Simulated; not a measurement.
System: TiAl₃ (space group Pm-3m).

Computed with an electronic-structure code: plane-wave DFT, no spin polarisation; energies at scaled volumes of the given cell, shape and fractions fixed, counted from the fit's minimum, third-order Birch-Murnaghan fit. All runs: no spin polarisation.

```json
{"setting": "k mesh", "value": "7×7×7"}
{"setting": "occupations", "value": "Fermi–Dirac"}
{"setting": "smearing width", "value": "0.05 eV"}
{"setting": "potentials", "value": "built-in PAW"}
```

Settings that differ: LDA: density cutoff 1680 eV, wave cutoff 420 eV; PBEsol: density cutoff 1680 eV, wave cutoff 420 eV; r2SCAN: density cutoff 2000 eV, wave cutoff 500 eV.

Predict the energy against volume, with one curve for each functional. The cases: LDA; PBEsol; r2SCAN.

The fitted equilibrium volumes, smallest first, are LDA 14.956, PBEsol 15.390, r2SCAN 15.477 Å³/atom. The fitted bulk moduli, smallest first, are PBEsol 111.5, r2SCAN 115.5, LDA 117.0 GPa.

LDA:
| volume (Å³/atom) | energy (meV/atom) |
| --- | --- |
| 14.55 | 4.30 |
| 14.86 | 0.25 |
| 15.16 | 1.04 |
| 15.47 | 6.20 |
| 15.78 | 15.27 |
| 16.09 | 27.89 |
| 16.40 | 43.68 |

PBEsol:
| volume (Å³/atom) | energy (meV/atom) |
| --- | --- |
| 14.55 | 17.75 |
| 14.86 | 6.88 |
| 15.16 | 1.18 |
| 15.47 | 0.16 |
| 15.78 | 3.34 |
| 16.09 | 10.35 |
| 16.40 | 20.80 |

r2SCAN:
| volume (Å³/atom) | energy (meV/atom) |
| --- | --- |
| 14.55 | 22.42 |
| 14.86 | 9.66 |
| 15.16 | 2.36 |
| 15.47 | 0.00 |
| 15.78 | 2.11 |
| 16.09 | 8.27 |
| 16.40 | 18.10 |

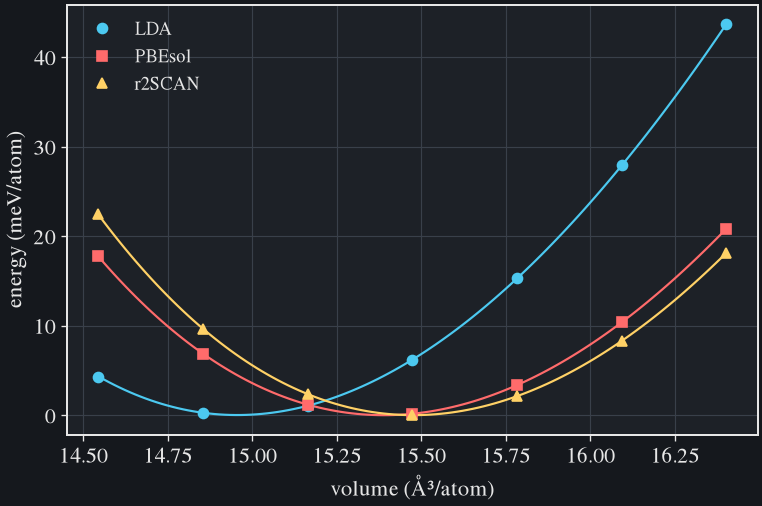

Cost: 24 timed runs behind this (inputs of 4 atoms) needed 1.5 to 29 s of wall time each (median 2.1 s), on 1 to 2 threads of Intel Xeon at 2.3 GHz or Intel Xeon at 2.5 GHz (Skylake/Cascade Lake). Among them: LDA single point (7 runs), 1.5 to 2.1 s each on 2 threads; r2SCAN single point (7 runs), 3.7 to 4.8 s each on 2 threads; LDA equation of state, 13 s on 2 threads; r2SCAN equation of state, 29 s on 2 threads. This isn't a like-for-like benchmark. The hosts were shared, and the program was a development build.
